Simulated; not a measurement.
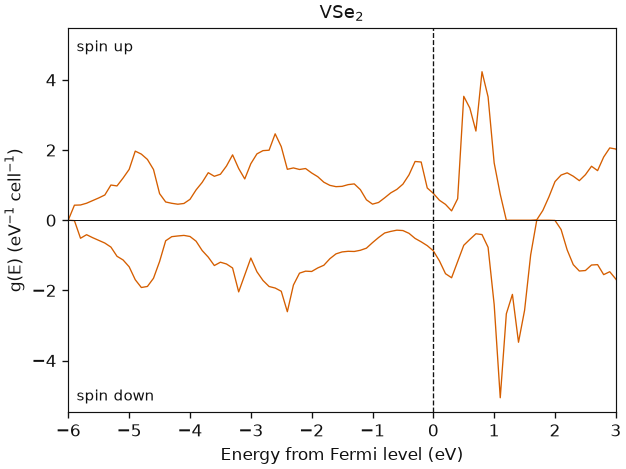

Density of states. Energies are counted from the Fermi level. Spin-down states are drawn negative.

System: CdI2-type VSe2, space group P-3m1, 3 atoms in the cell.

```
Se V
1.0
     3.35500    0.00000    0.00000
    -1.67750    2.90552    0.00000
     0.00000    0.00000    6.13400
Se V
2 1
Direct
  0.66667 0.33333 0.75000
  0.33333 0.66667 0.25000
  0.00000 0.00000 0.00000
```

Level of theory: PBEsol, all-electron LAPW, collinear spin, ferromagnetic start, no spin-orbit coupling, 9×9×5 k mesh in the self-consistent step, Fermi-Dirac smearing of 0.05 eV.

Q: Metal or insulator, and how many states lie at the Fermi level?

A: It is a metal. The density of states at the Fermi level is about 1.9 per eV and cell (mean within 0.25 eV), or 0.62 per atom.

Q: What do the unequal spin channels mean for the moment?

A: The two spin channels differ: the cell has a net moment of 0.6 μB, with spin up in the majority.

Q: How spin-polarised are the states at the Fermi level?

A: At the Fermi level spin up gives about 0.87 and spin down about 0.98 states per eV, a polarisation (up − down)/(up + down) of about −0.1.

The density of states comes from the program's own step for it, whose mesh and broadening can differ from those of the self-consistent step. The run ends ferromagnetic, with 0.62 μB a cell. Spin-orbit coupling is left out, which matters for Se. The magnetic state is the one that this start led to; another may lie lower.

The run behind this (3 atoms in its input) took 17 s on 4 threads of Arm Neoverse V2, with a peak memory of 0.62 GiB. The command was `dft run input.yaml --threads 4 --pin off --max-ram 12288MiB --backend cpu --events-out ev --progress --plain --runs-dir out`. The host was shared with other jobs. The program was a development build.
